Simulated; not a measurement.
Al₂₃N₂₄ (cell charge −3, with a compensating background) (cell with a defect)

Input

```
crystal:
  lattice:
    - [6.2604168406, 0.0, -5.0180433216]
    - [-3.1302084203, -5.4216800222, -5.0180433216]
    - [-3.1302084203, 5.4216800222, -5.0180433216]
  atoms:
    - { symbol: Al, position: [0.3329786926, 0.5005853847, 0.6684766449] }
    - { symbol: Al, position: [0.000750346, 0.1689590119, 0.3311833047] }
    - { symbol: Al, position: [0.8351433116, 0.4996453593, 0.1672520514] }
    - { symbol: Al, position: [0.4978499713, 0.1674170127, 0.8356256786] }
    - { symbol: Al, position: [0.6683377983, 0.3351694023, 0.4994809478] }
    - { symbol: Al, position: [0.333918718, 0.0018099783, 0.1663120259] }
    - { symbol: Al, position: [0.0022923453, 0.664516638, 0.8340836793] }
    - { symbol: Al, position: [0.1685027356, 0.8328142812, 0.5016711316] }
    - { symbol: Al, position: [0.6661476145, 0.8350044649, 0.001836069] }
    - { symbol: Al, position: [0.8379124949, 0.0045791616, 0.6712458283] }
    - { symbol: Al, position: [0.4991431919, 0.6658098586, 0.3324765253] }
    - { symbol: Al, position: [0.8335702975, 0.168916097, 0.0006496568] }
    - { symbol: Al, position: [0.0022494304, 0.3339829902, 0.6669036309] }
    - { symbol: Al, position: [0.6665298302, 0.0010024621, 0.3349026242] }
    - { symbol: Al, position: [0.4960809102, 0.3312523262, 0.16360041] }
    - { symbol: Al, position: [0.1673163235, 0.0002369642, 0.8355827637] }
    - { symbol: Al, position: [0.3333780038, 0.167447496, 0.500385945] }
    - { symbol: Al, position: [0.0007808294, 0.8337192783, 0.1667113371] }
    - { symbol: Al, position: [0.6670526116, 0.5000446705, 0.8341141627] }
    - { symbol: Al, position: [0.8343357955, 0.6682359575, 0.4998631635] }
    - { symbol: Al, position: [0.3302670767, 0.6627475768, -0.0020810071] }
    - { symbol: Al, position: [0.5015692908, 0.8331964968, 0.6676691288] }
    - { symbol: Al, position: [0.1645856595, 0.4969337434, 0.3294142435] }
    - { symbol: "N", position: [0.0226311795, 0.1892978461, 0.8559645128], spin: 0.5 }
    - { symbol: "N", position: [0.2088325572, 0.3736350672, 0.5391424711] }
    - { symbol: "N", position: [0.8720840976, 0.0387581638, 0.2067745683] }
    - { symbol: "N", position: [0.7058091377, 0.3754992239, 0.0403017339] }
    - { symbol: "N", position: [0.3734412349, 0.0387507642, 0.7054248305] }
    - { symbol: "N", position: [0.5401546078, 0.2077122207, 0.3747431363] }
    - { symbol: "N", position: [0.2069684006, 0.8724758044, 0.0421658905] }
    - { symbol: "N", position: [0.8720914971, 0.5401079016, 0.7054174309] }
    - { symbol: "N", position: [0.041045554, 0.7080764697, 0.3734879412] }
    - { symbol: "N", position: [0.541409803, 0.7068212745, 0.8743788873] }
    - { symbol: "N", position: [0.708446348, 0.8751130146, 0.5417796813] }
    - { symbol: "N", position: [0.3727582384, 0.5394249051, 0.2060915718] }
    - { symbol: "N", position: [0.0247957557, 0.3767076587, 0.2269073523], spin: 0.5 }
    - { symbol: "N", position: [0.2100409921, 0.5602406857, 0.858129089], spin: 0.5 }
    - { symbol: "N", position: [0.8717465805, 0.2068598435, 0.5383745254] }
    - { symbol: "N", position: [0.7040607952, 0.5429383928, 0.3741297496] }
    - { symbol: "N", position: [0.393574019, 0.1914624223, 0.0433743254], spin: 0.5 }
    - { symbol: "N", position: [0.5410721325, 0.3732352986, 0.7058840555] }
    - { symbol: "N", position: [0.206568632, 0.0392173889, 0.3744054658] }
    - { symbol: "N", position: [0.8725507222, 0.7077387992, 0.0399019653] }
    - { symbol: "N", position: [0.0401931769, 0.8717078587, 0.7050799138] }
    - { symbol: "N", position: [0.5407964162, 0.8707274619, 0.2096050595] }
    - { symbol: "N", position: [0.7050411921, 0.0384132471, 0.8735265102] }
    - { symbol: "N", position: [0.3762717261, 0.7074630829, 0.5373941285] }
  host:
    lattice:
      - [3.1302084203, 0.0, 0.0]
      - [-1.5651042101, 2.7108400111, 0.0]
      - [0.0, 0.0, 5.0180433216]
    atoms:
      - { symbol: Al, position: [0.6666666667, 0.3333333333, 0.4992342258] }
      - { symbol: Al, position: [0.3333333333, 0.6666666667, 0.9992342258] }
      - { symbol: "N", position: [0.6666666667, 0.3333333333, 0.8807657742] }
      - { symbol: "N", position: [0.3333333333, 0.6666666667, 0.3807657742] }
total_charge: -3
basis:
  ecutwfc: 420
  xc_grid: 2
kpoints:
  mp_grid: { grid: [2, 2, 2], shift: [0.5, 0.5, 0.5] }
hamiltonian:
  xc: pbe
scf:
  occupations: { method: gaussian, width: 0.01 }
output:
  forces: true
  stress: false
  eigenvalues: true
  populations: true
  charged_corrections:
    defect_position: [0.16692192, 0.33358859, 0.00025526]
    epsilon: [[8.2944, 0.0, 0.0], [0.0, 8.2944, 0.0], [0.0, 0.0, 9.8365]]
  write_density: true
  write_potential: true
  elf: true
  volumetric_format: npy
magnetization:
  spin_polarized: true
relax:
  adjacent_minimum: "off"
  f_tol: 0.025
  max_steps: 45
```

Launched as:

```sh
dft run input.yaml --threads 4 --pin off --max-ram 10240MiB --backend cpu --events-out ev --progress --plain --runs-dir out
```

The fields are those of the run's last geometry, not of the input's.

The program warned that a starting moment wasn't kept; spin-polarised, but the moments vanished.

All numbers below come from DFT PBE, scalar-relativistic, plane waves, PAW.

The density is the valence pseudo-density of a PAW calculation; it isn't the true density close to the nuclei.

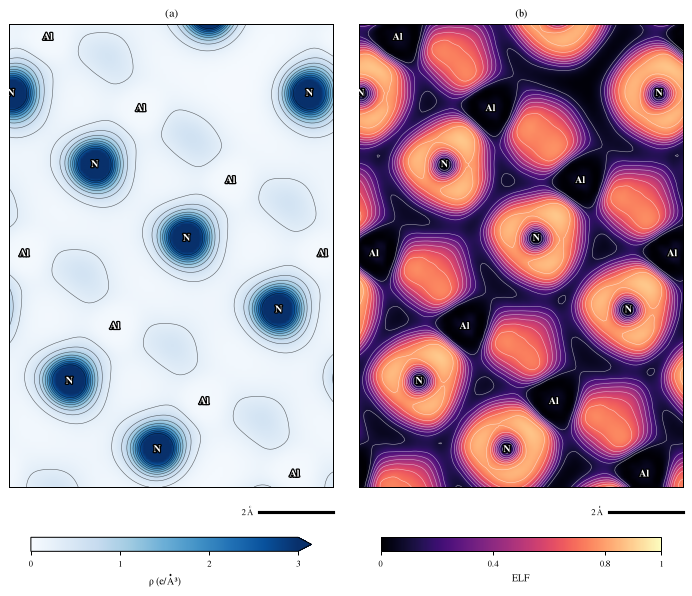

Figure 1. (a) valence electron density; (b) electron localisation function on the (011̄) plane of the calculation cell.

> What does the map show?

The plane passes through Al and N nuclei.
Atoms just off the plane (Al, 0.9 Å away and N, 0.9 Å away) can leave unmarked features too.
Al–N (1.81 Å): the density is about 0.79 e/Å³ at the midpoint; the ELF peaks at about 0.85 in the valence shell of N, 0.8 Å from its nucleus, and is about 0.85 at the midpoint.
Al–N (1.92 Å): the density is about 0.66 e/Å³ at the midpoint; the ELF peaks at about 0.90 between the atoms: a shared but strongly polarised pair.
Between the atoms the lowest density in this plane is 0.02 e/Å³.
The ELF also peaks beside N, away from the bonds: lone-pair regions.

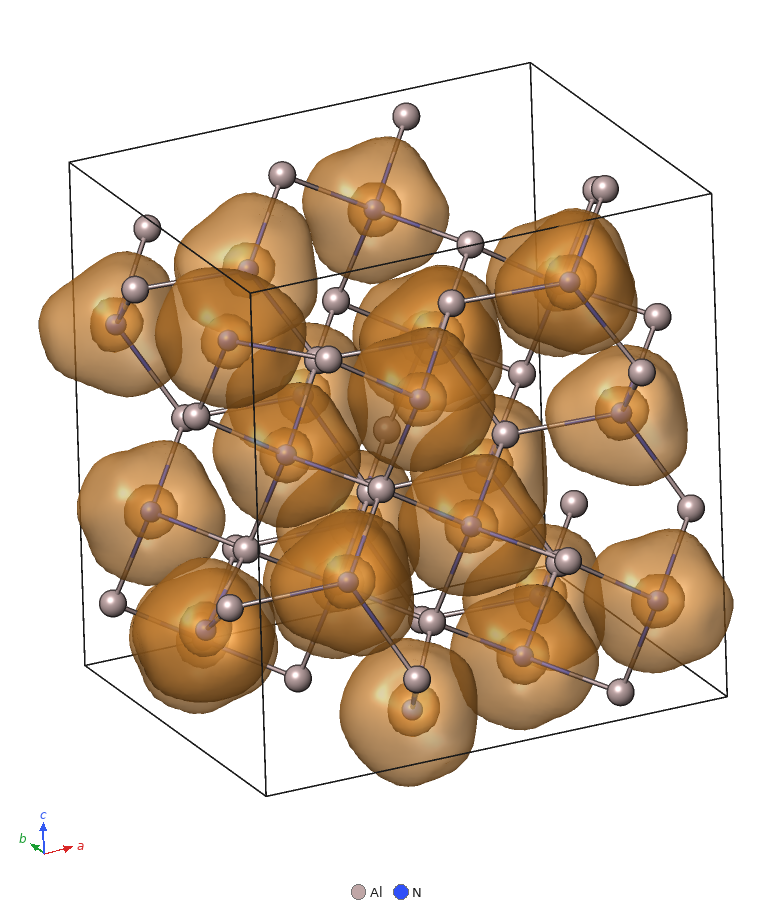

Figure 2. Isosurface of the ELF at 0.65 (orange), seen slightly off an axis. Core shells and regions of very low density are left out. Sticks mark near contacts.

> Where are the electrons localised?

At this value the surface marks out 24 regions on N in which the atom's valence shell and bonds are merged, counted in one cell of 47 atoms. Any copies at cell faces, edges or corners count once. Profiles from the grid: Al–N (1.80 Å): the ELF peaks at about 0.85 in the valence shell of N, 0.7 Å from its nucleus, and is about 0.85 at the midpoint. Al–N (1.87 Å): the ELF peaks at about 0.90 in the valence shell of N, 0.8 Å from its nucleus, and is about 0.85 at the midpoint.

> Does the calculation give a band gap?

It is gapped, with a Kohn–Sham gap of 3.9 eV at the computed k-points (the band edges may lie off the mesh, which would make the gap smaller).

Run time: a run of the PBE relaxation behind this (47 atoms in its input) took 74 s on 4 threads of Arm Neoverse V2, with a peak memory of 1.6 GiB. The machine was shared with other jobs. The program was a development build.
